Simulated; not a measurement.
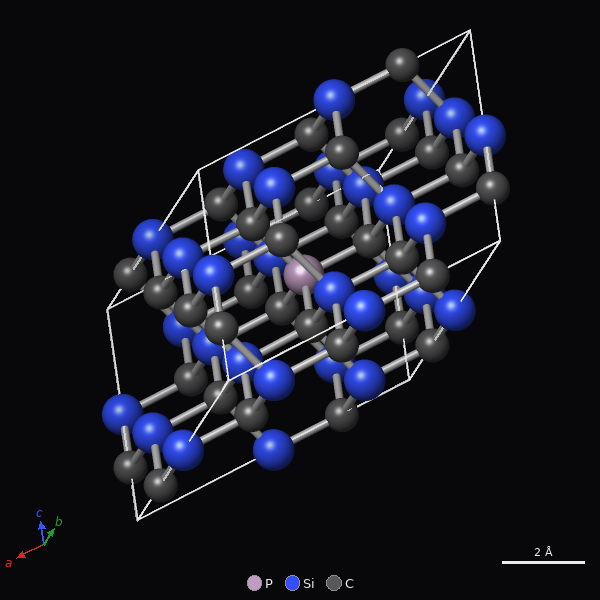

Ball-and-stick representation of a periodic structure, projected from a general direction. Atoms at the boundary of the supercell (the box) are drawn once for each face, edge or corner they touch. The host is SiC, in a cell of 32 sites, and the cell carries a charge of +1.

Question: Name the defect and give its surroundings.

Answer: Phosphorus on a silicon site (a substitutional impurity). It is bonded to four C in a tetrahedral arrangement at about 1.8 Å.

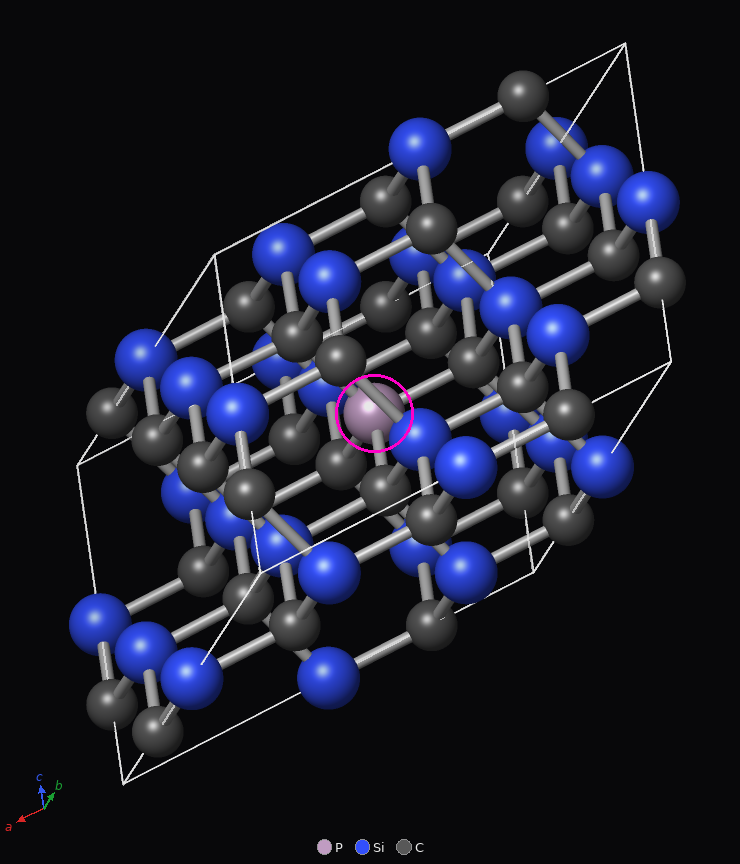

The same cell with a ring at the defect's site.

The atoms were relaxed in the host's cell with DFT PBEsol, scalar-relativistic, plane waves, PAW.

Run time: the PBEsol relaxation behind this (32 atoms in its input) took 5.4 s on 8 threads of Arm Neoverse N1, with a peak memory of 0.66 GiB. The machine was shared, and the program was a development build.
